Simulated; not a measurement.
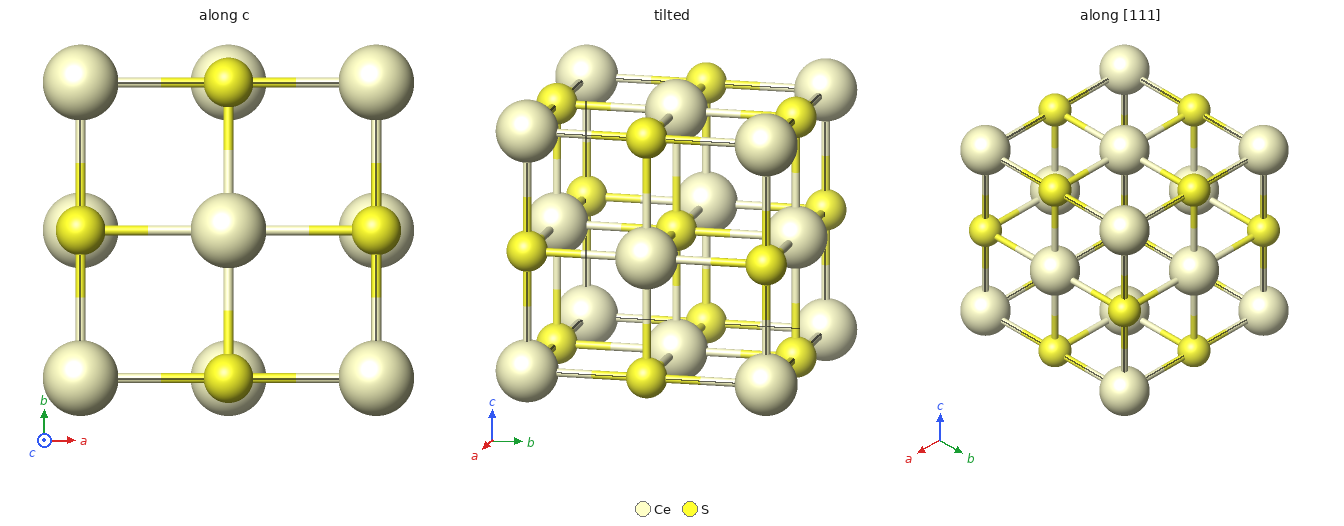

Ball-and-stick drawing of the structure, looking along the c axis, slightly off an axis and along [111]. One conventional unit cell is framed, with atoms on its boundary repeated.

Unit-cell dimensions: a = 5.86 Å, b = 5.86 Å, c = 5.86 Å, α = 90.00°, β = 90.00°, γ = 90.00°.

What is the chemical formula?

Answer. CeS. The cell holds 4 Ce, 4 S, counting shared atoms by their share.

What are the crystal system and the lattice centring?

Answer. Face-centred cubic.

State the space group and its number.

Answer. Fm-3m (No. 225), with Ce on 4a and S on 4b.

What structure family is shown?

Answer. Rock salt (NaCl type).

What is the coordination of S?

Answer. Six Ce in an octahedral arrangement at about 2.9 Å.

Describe the connectivity.

Answer. The bonds build a three-dimensional framework.

The model is a structure as deposited in the Crystallography Open Database, scaled to 104.2 % of the listed volume; its atoms and cell weren't optimised. The program was used for an electronic-structure calculation on it.

At this level of theory the cell isn't at rest (stretched, at -6 GPa), so its distances can differ from those at equilibrium, the more so the softer the solid.

The run behind this (2 atoms in its input) needed 21 s of wall time on one thread (processor not recorded). The program was a development build.
